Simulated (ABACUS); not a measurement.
# Yb (Im-3m) in ABACUS: further runs

One crystal, Yb, is run at these levels: PBE; tasks: single point.

Program: ABACUS 3.10.1. These are calculated values, not measurements. Logs are shortened: lines on timing, memory, paths and dates and some standing lists are left out, and cuts for length are marked.

**1. The crystal as given**

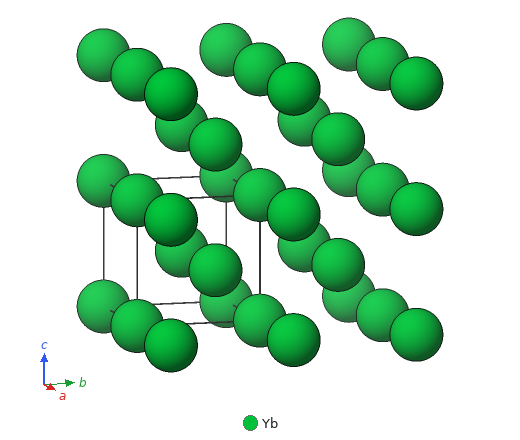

The structure, seen slightly off an axis (ytterbium green).

This isn't the form of Yb at room conditions, which is fcc.

**2. Single point, PBE, collinear spin, ferromagnetic start**

File INPUT:

```
INPUT_PARAMETERS
suffix              Yb
calculation         scf
basis_type          lcao
pseudo_dir          ./
orbital_dir         ./
symmetry            1
dft_functional      pbe
ecutwfc             100
pseudo_rcut         10
nspin               2
nbands              10
ks_solver           genelpa
smearing_method     fd
smearing_sigma      0.00367493
scf_thr             1e-07
scf_nmax            100
mixing_type         broyden
mixing_beta         0.4
cal_force           1
cal_stress          1
out_mul             1
```

File STRU:

```
ATOMIC_SPECIES
Yb 173.0540 Yb.upf

NUMERICAL_ORBITAL
Yb_confined-atom_8au_3s2p2d1f.orb

LATTICE_CONSTANT
1.8897261246

LATTICE_VECTORS
-2.1514830000 2.1514830000 2.1514830000
2.1514830000 -2.1514830000 2.1514830000
2.1514830000 2.1514830000 -2.1514830000

ATOMIC_POSITIONS
Direct

Yb
0.0
1
0.0000000000 0.0000000000 0.0000000000 1 1 1 mag 0
```

File KPT:

```
K_POINTS
0
Gamma
9 9 9 0 0 0
```

Potentials or basis: PseudoDojo NC SR 0.4.1 PBE standard, lanthanides 3+ (f in core), DZP LCAO (the cutoffs set its grid).

Started as:

```
> OMP_NUM_THREADS=1 mpirun -np 4 abacus > log
```

running log:

```text
ABACUS v3.10.1

               Atomic-orbital Based Ab-initio Computation at UStc

 ------------------------------------------------------------------------------------

 READING GENERAL INFORMATION
                           global_out_dir = OUT.Yb/
                           global_in_card = INPUT
                               pseudo_dir = ./
                              orbital_dir = ./
                                    DSIZE = 4
                                    GSIZE = 1

 READING UNITCELL INFORMATION
                                    ntype = 1
                  lattice constant (Bohr) = 1.88973
              lattice constant (Angstrom) = 1

 READING ATOM TYPE 1
                               atom label = Yb
                      L=0, number of zeta = 3
                      L=1, number of zeta = 2
                      L=2, number of zeta = 2
                      L=3, number of zeta = 1
             number of atom for this type = 1
               magnetization of element 1 = 0
          Autoset magnetism for this atom = 1

                        TOTAL ATOM NUMBER = 1
DIRECT COORDINATES
    atom                   x                   y                   z     mag                  vx                  vy                  vz
taud_Yb1            0.0000000000        0.0000000000        0.0000000000  1.0000        0.0000000000        0.0000000000        0.0000000000

                          Volume (Bohr^3) = 268.825
                             Volume (A^3) = 39.8358

 Lattice vectors: (Cartesian coordinate: in unit of a_0)
             -2.15148            +2.15148            +2.15148
             +2.15148            -2.15148            +2.15148
             +2.15148            +2.15148            -2.15148
 Reciprocal vectors: (Cartesian coordinate: in unit of 2 pi/a_0)
                   +0           +0.232398           +0.232398
            +0.232398                  +0           +0.232398
            +0.232398           +0.232398                  +0
 The esolver type has been set to : ksdft_lcao

                PAO radial cut off (Bohr) = 10

 Read in pseudopotential file is Yb.upf
                     pseudopotential type = NC
          exchange-correlation functional = PBE
                 nonlocal core correction = 1
                        valence electrons = 11
                                     lmax = 3
                           number of zeta = 4
                     number of projectors = 8
                           L of projector = 0
                           L of projector = 0
                           L of projector = 1
                           L of projector = 1
                           L of projector = 2
                           L of projector = 2
                           L of projector = 3
                           L of projector = 3
     initial pseudo atomic orbital number = 10
 The readin total magnetization is 1

 SETUP THE ELECTRONS NUMBER
            electron number of element Yb = 11
      total electron number of element Yb = 11
            AUTOSET number of electrons:  = 11
                           occupied bands = 6
                                   NLOCAL = 26
                                   NBANDS = 10
                                   NBANDS = 10
                                   NLOCAL = 26

 SETUP THE PLANE WAVE BASIS
 energy cutoff for charge/potential (unit:Ry) = 400
            fft grid for charge/potential = [ 45, 45, 45 ]
                        fft grid division = [ 3, 3, 3 ]
        big fft grid for charge/potential = [ 15, 15, 15 ]
                                     nbxx = 900
                                     nrxx = 24300

 SETUP PLANE WAVES FOR CHARGE/POTENTIAL
                    number of plane waves = 36273
                         number of sticks = 1489

 PARALLEL PW FOR CHARGE/POTENTIAL
     PROC   COLUMNS(POT)             PW
        1            372           9068
        2            372           9068
        3            373           9069
        4            372           9068
 --------------- sum -------------------
        4           1489          36273
                            number of |g| = 302
                                  max |g| = 35.9698
                                  min |g| = 0.108018

----------- Double Check Mixing Parameters Begin ------------
mixing_type: broyden
mixing_beta: 0.4
[... 37 lines left out ...]
                   Input type of k points = Monkhorst-Pack(Gamma)
                                   nkstot = 729
                       right hand lattice = 1
(for reciprocal lattice: )
                             BRAVAIS TYPE = 3
                     BRAVAIS LATTICE NAME = 03. Cubic F (face-centered)
                                    ibrav = 3
                       right hand lattice = 1
(for k-lattice: )
                             BRAVAIS TYPE = 3
                     BRAVAIS LATTICE NAME = 03. Cubic F (face-centered)
                                    ibrav = 3
                       right hand lattice = 1
                        ROTATION MATRICES = 48
                               nkstot_ibz = 35
K-POINTS REDUCTION ACCORDING TO SYMMETRY
     IBZ    DIRECT_X    DIRECT_Y    DIRECT_Z  WEIGHT  ibz2bz
       1  0.00000000  0.00000000  0.00000000  0.0014       0
       2 -0.11111111  0.11111111  0.00000000  0.0165       1
       3 -0.22222222  0.22222222  0.00000000  0.0165       2
       4 -0.33333333  0.33333333  0.00000000  0.0165       3
       5 -0.44444444  0.44444444  0.00000000  0.0165       4
       6 -0.22222222  0.11111111  0.11111111  0.0329      10
[... 22 lines left out ...]
      29 -0.44444444  0.44444444  0.22222222  0.0329     203
      30 -0.44444444  0.33333333  0.33333333  0.0329     204
[... 5 further k points ...]

                               nkstot now = 35
[... K-POINTS DIRECT COORDINATES: 35 rows ...]

           k-point number in this process = 35
       minimum distributed K point number = 35
[... stars of the k points ...]
                             nks(nspin=2) = 70
                          nkstot(nspin=2) = 70

[... K-POINTS CARTESIAN COORDINATES: 70 rows ...]

[... K-POINTS DIRECT COORDINATES: 70 rows ...]

 SETUP PLANE WAVES FOR WAVE FUNCTIONS
     energy cutoff for wavefunc (unit:Ry) = 100
              fft grid for wave functions = [ 45, 45, 45 ]
                    number of plane waves = 6363
                         number of sticks = 467

 PARALLEL PW FOR WAVE FUNCTIONS
     PROC   COLUMNS(POT)             PW
        1            117           1592
        2            116           1590
        3            117           1590
        4            117           1591
 --------------- sum -------------------
        4            467           6363

 SET NONLOCAL PSEUDOPOTENTIAL PROJECTORS
 max number of nonlocal projetors among all species is 8

 -------------------------------------------
 SELF-CONSISTENT
 -------------------------------------------

 SETUP SEARCHING RADIUS FOR PROGRAM TO SEARCH ADJACENT ATOMS
                  longest orb rcut (Bohr) = 8
   longest nonlocal projector rcut (Bohr) = 2.54
                     search radius (Bohr) = 21.1
              searching radius is (Bohr)) = 21.1
         searching radius unit is (Bohr)) = 1.89
                         PeriodicBoundary = 1
                        Radius(unit:lat0) = 11.2
                                   glayer = [ 5, 5, 5 ]
                             glayer_minus = [ 4, 4, 4 ]

Find the coordinate range of the input atom(unit:lat0).
                                  min_tau = [ -25.8, -25.8, -25.8 ]
                                  max_tau = [ 25.8, 25.8, 25.8 ]
                                BoxNumber = [ 9, 9, 9 ]

 SETUP EXTENDED REAL SPACE GRID FOR GRID INTEGRATION
                          real space grid = [ 45, 45, 45 ]
                 big cell numbers in grid = [ 15, 15, 15 ]
             meshcell numbers in big cell = [ 3, 3, 3 ]
                        extended fft grid = [ 21, 21, 21 ]
                dimension of extened grid = [ 58, 58, 58 ]
                            UnitCellTotal = 125
              Atom number in sub-FFT-grid = 1
    Local orbitals number in sub-FFT-grid = 26
                                ParaV.nnr = 10985
                                 init_chg = atomic

 LCAO ALGORITHM --------------- ION=   1  ELEC=   1--------------------------------
          total magnetism (Bohr mag/cell) = 0.403462
       absolute magnetism (Bohr mag/cell) = 0.403462
                        nelec for spin up = 5.70173
                      nelec for spin down = 5.29827
[... 256 lines left out ...]
 Density error is 6.30496539394e-08
----------------------------------------------------------
     Energy           Rydberg                 eV
----------------------------------------------------------
 E_KohnSham     -93.1368211809       -1267.1914616677
 E_KS(sigma->0) -93.1360233453       -1267.1806065577
 E_Harris       -93.1368213420       -1267.1914638592
 E_band         -14.6417590760       -199.2113521772
 E_one_elec     -32.0862573578       -436.5559275600
 E_Hartree      16.4399261978        223.6766709900
 E_xc           -23.3351482579       -317.4909799826
 E_Ewald        -54.1537460919       -736.7995148952
 E_entropy(-TS) -0.0015956712        -0.0217102199
 E_descf        0.0000000000         0.0000000000
 E_exx          0.0000000000         0.0000000000
 E_Fermi        0.5258431596         7.1544632246
----------------------------------------------------------

 charge density convergence is achieved
 final etot is -1267.1914617 eV
 EFERMI = 7.1544632246 eV

 STATE ENERGY(eV) AND OCCUPATIONS    NSPIN == 2
SPIN UP :
 1/35 kpoint (Cartesian) = 0.0000 0.0000 0.0000 (1139 pws)
       1       -48.2895     0.00137174
       2       -19.8406     0.00137174
       3       -19.8406     0.00137174
       4       -19.8406     0.00137174
       5        1.94384     0.00137174
       6        8.84649    2.75730e-18
       7        8.84649    2.75730e-18
       8        8.84649    2.75730e-18
       9        10.4652    2.39982e-32
      10        10.4652    2.39982e-32
[... 49 lines left out ...]
 6/35 kpoint (Cartesian) = 0.051644 -0.025822 -0.025822 (1148 pws)
       1       -48.2869      0.0329218
       2       -19.8987      0.0329218
       3       -19.8559      0.0329218
       4       -19.8457      0.0329218
       5        2.71402      0.0329218
       6        8.38830    6.31744e-13
       7        8.39953    5.04617e-13
       8        9.58960    2.32335e-23
       9        10.0045    5.78490e-27
      10        10.5895    4.80061e-32

[... levels at 64 further k points ...]

-------------------------------------------------
 Total Magnetism (uB)
-------------------------------------------------
                        Yb1         0.0000321945
-------------------------------------------------

 correction force for each atom along direction 1 is 2.06406e-16
 correction force for each atom along direction 2 is -7.43117e-15
 correction force for each atom along direction 3 is -9.97689e-15
------------------------------------------------------------------------------------------
 TOTAL-FORCE (eV/Angstrom)
------------------------------------------------------------------------------------------
                       Yb1         0.0000000000         0.0000000000         0.0000000000
------------------------------------------------------------------------------------------

----------------------------------------------------------------
 TOTAL-STRESS (KBAR)
----------------------------------------------------------------
       -82.4324687095        -0.0000000000        -0.0000000000
         0.0000000000       -82.4324687095         0.0000000000
         0.0000000000         0.0000000000       -82.4324687095
----------------------------------------------------------------
 TOTAL-PRESSURE: -82.432469 KBAR

 --------------------------------------------
 !FINAL_ETOT_IS -1267.1914616676692731 eV
 --------------------------------------------
```

Run time: 11 s. Hardware: 4 MPI ranks of AMD EPYC 7B13 (Zen 3), shared host; peak memory 0.4 GiB.

What came out:

```
Free energy            : -1267.1915 eV
Band gap on the k mesh : none (metal or under the smearing width)
Net moment             : 0.00 μB per cell
Absolute moment        : 0.00 μB per cell
```

Levels at points of the mesh, in eV from the Fermi level:
Spin up:
```csv
k point,band 3,band 4,band 5,band 6,band 7,band 8
"(0.00, 0.00, 0.00)",-27.00,-27.00,-5.21,1.69,1.69,1.69
```
Spin down:
```csv
k point,band 2,band 3,band 4,band 5,band 6,band 7,band 8,band 9
"(0.00, 0.00, 0.00)",-27.00,-27.00,-27.00,-5.21,1.69,1.69,1.69,3.31
```

Caveat: the atomic orbitals were generated for these runs and aren't a published set; all typed moments are zero, and the program then starts from 1 μB on every atom; spin-orbit coupling is left out, which moves the levels of the heavy elements; the 4f electrons are frozen in the core as for a trivalent ion, so they carry no moment and show no levels, and Eu and Yb are often divalent; the basis of atomic orbitals isn't converged, which shifts pressures, moduli and gaps. The state reached can hang on the start; a lower one may exist.

**3. Single point, PBE, collinear spin, ferromagnetic start (cell strained at random at fixed volume)**

INPUT is that of step 2.

File STRU:

```
ATOMIC_SPECIES
Yb 173.0540 Yb.upf

NUMERICAL_ORBITAL
Yb_confined-atom_8au_3s2p2d1f.orb

LATTICE_CONSTANT
1.8897261246

LATTICE_VECTORS
-2.0735160000 2.2226410000 2.1779870000
2.1304990000 -2.1176140000 2.1299430000
2.1041480000 2.1482470000 -2.0729600000

ATOMIC_POSITIONS
Direct

Yb
0.0
1
-0.0141760000 -0.0047220000 -0.0165890000 1 1 1 mag 0
```

KPT is that of step 2.

Potentials or basis: PseudoDojo NC SR 0.4.1 PBE standard, lanthanides 3+ (f in core), DZP LCAO (the cutoffs set its grid).

Started as:

```
> OMP_NUM_THREADS=1 mpirun -np 4 abacus > log
```

running log:

```text
ABACUS v3.10.1

               Atomic-orbital Based Ab-initio Computation at UStc

 ------------------------------------------------------------------------------------

 READING GENERAL INFORMATION
                           global_out_dir = OUT.Yb/
                           global_in_card = INPUT
                               pseudo_dir = ./
                              orbital_dir = ./
                                    DSIZE = 4
                                    GSIZE = 1

 READING UNITCELL INFORMATION
                                    ntype = 1
                  lattice constant (Bohr) = 1.88973
              lattice constant (Angstrom) = 1

 READING ATOM TYPE 1
                               atom label = Yb
                      L=0, number of zeta = 3
                      L=1, number of zeta = 2
                      L=2, number of zeta = 2
                      L=3, number of zeta = 1
             number of atom for this type = 1
               magnetization of element 1 = 0
          Autoset magnetism for this atom = 1

                        TOTAL ATOM NUMBER = 1
DIRECT COORDINATES
    atom                   x                   y                   z     mag                  vx                  vy                  vz
[... 505 lines left out ...]
 1/365 kpoint (Cartesian) = 0.0000 0.0000 0.0000 (1134 pws)
       1       -48.2874     0.00137174
       2       -19.8437     0.00137174
       3       -19.8366     0.00137174
       4       -19.8347     0.00137174
       5        1.94320     0.00137174
       6        8.62068    2.74345e-16
       7        8.71841    3.88518e-17
       8        9.15975    5.70181e-21
       9        10.3866    1.25788e-31
      10        10.6009    1.73011e-33
[... 49 lines left out ...]
 6/365 kpoint (Cartesian) = 0.025902 -0.00079351 0.025469 (1141 pws)
       1       -48.2865     0.00274348
       2       -19.8565     0.00274348
       3       -19.8488     0.00274348
       4       -19.8369     0.00274348
       5        2.20298     0.00274348
       6        8.46333    1.27655e-14
       7        8.70438    1.02873e-16
       8        9.23374    2.59645e-21
       9        10.3781    2.98102e-31
      10        10.4621    5.55855e-32

[... levels at 724 further k points ...]

-------------------------------------------------
 Total Magnetism (uB)
-------------------------------------------------
                        Yb1        -0.0000002506
-------------------------------------------------

 correction force for each atom along direction 1 is 1.84755e-07
 correction force for each atom along direction 2 is -9.38003e-07
 correction force for each atom along direction 3 is 1.37291e-07
------------------------------------------------------------------------------------------
 TOTAL-FORCE (eV/Angstrom)
------------------------------------------------------------------------------------------
                       Yb1         0.0000000000         0.0000000000         0.0000000000
------------------------------------------------------------------------------------------

----------------------------------------------------------------
 TOTAL-STRESS (KBAR)
----------------------------------------------------------------
       -82.3361802355        -2.0081240162        -4.3415715573
        -2.0081240162       -81.6271330186        -9.2322460958
        -4.3415715573        -9.2322460958       -82.7368002514
----------------------------------------------------------------
 TOTAL-PRESSURE: -82.233371 KBAR

 --------------------------------------------
 !FINAL_ETOT_IS -1267.1844934548807942 eV
 --------------------------------------------
```

stdout:

```text
ABACUS v3.10.1

               Atomic-orbital Based Ab-initio Computation at UStc

 UNIFORM GRID DIM        : 45 * 45 * 45
 UNIFORM GRID DIM(BIG)   : 15 * 15 * 15
 ---------------------------------------------------------
[... 34 lines left out ...]
----------------------------------------------------------------
 TOTAL-STRESS (KBAR)
----------------------------------------------------------------
       -82.3361802355        -2.0081240162        -4.3415715573
        -2.0081240162       -81.6271330186        -9.2322460958
        -4.3415715573        -9.2322460958       -82.7368002514
----------------------------------------------------------------
 TOTAL-PRESSURE: -82.233371 KBAR
```

Run time: 23 s. Hardware: 4 MPI ranks of AMD EPYC 7B13 (Zen 3), shared host; peak memory 0.6 GiB.

What came out:

```
Free energy            : -1267.1845 eV
Band gap on the k mesh : none (metal or under the smearing width)
Net moment             : 0.00 μB per cell
Absolute moment        : 0.00 μB per cell
```

Caveat: the atomic orbitals were generated for these runs and aren't a published set; all typed moments are zero, and the program then starts from 1 μB on every atom; spin-orbit coupling is left out, which moves the levels of the heavy elements; the 4f electrons are frozen in the core as for a trivalent ion, so they carry no moment and show no levels, and Eu and Yb are often divalent; the basis of atomic orbitals isn't converged, which shifts pressures, moduli and gaps.
